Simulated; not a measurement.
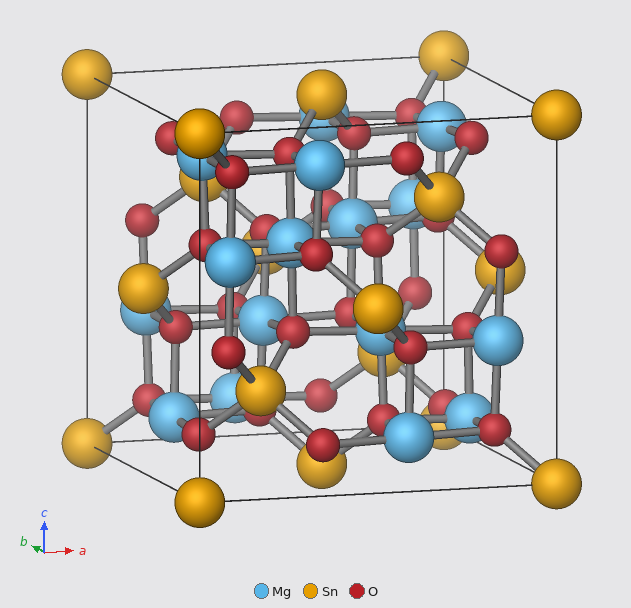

An orthographic ball-and-stick view of the structure, slightly off an axis. The frame is the conventional unit cell; atoms at its boundary are shown with their periodic copies.

Mg2SnO4, spinel, space group Fd-3m (No. 227), a = 8.572 Å, b = 8.572 Å, c = 8.572 Å, α = 90.00°, β = 90.00°, γ = 90.00°. It goes back to a structure listed in the Materials Project. Earlier steps of the study, as a rule a relaxation of our own, may have changed the cell and positions, so they can lie some per cent off the listed ones. A calculation with the program used it as input.

This one geometry was computed with an electronic-structure code (DFT, plane waves, PAW) at five levels of theory: r2SCAN, PBE0, PBE with spin-orbit coupling, PBE and HSE06. It was relaxed beforehand with r2SCAN.

### Which level gives the highest pressure at this volume, and what does that say about its equilibrium volume?

Highest: PBE with spin-orbit coupling (5.6 GPa) and PBE (5.6 GPa), which points to the largest equilibrium volume. Lowest, with the smallest volume: PBE0 (-0.7 GPa) and HSE06 (-0.7 GPa). Levels within 0.5 GPa of each other can't be told apart.

### How does the band gap change with the level of theory?

PBE with spin-orbit coupling: a gap of 2.15 eV, direct; PBE: a gap of 2.15 eV, direct; r2SCAN: a gap of 2.73 eV, direct; HSE06: a gap of 3.77 eV, direct; PBE0: a gap of 4.49 eV, direct.

### Collect the results in a table.

| level | cutoff (eV) | k-mesh of the run's cell | gap (eV) | pressure (GPa) |
| --- | --- | --- | --- | --- |
| r2SCAN | 500 | 6×6×6 | 2.73 | 0.0 |
| PBE0 | 420 | 4×4×4 | 4.49 | -0.7 |
| PBE with spin-orbit coupling | 420 | 6×6×6 | 2.15 | 5.6 |
| PBE | 420 | 6×6×6 | 2.15 | 5.6 |
| HSE06 | 420 | 4×4×4 | 3.77 | -0.7 |

Gaps are taken on the k-mesh, the band path or extra points of each run.

Cost: 5 timed runs behind this (inputs of 14 atoms) took 4.1 to 72 s of wall time each (median 7.5 s), on one NVIDIA H100 GPU, with 2 threads of AMD EPYC 7R13 (Zen 3). Of these: r2SCAN single point, 4.1 s; PBE band structure, 4.5 s; HSE06 single point, 58 s; PBE0 single point, 72 s. Each time covers all that its run computed. The hosts were shared, and the program was a development build.
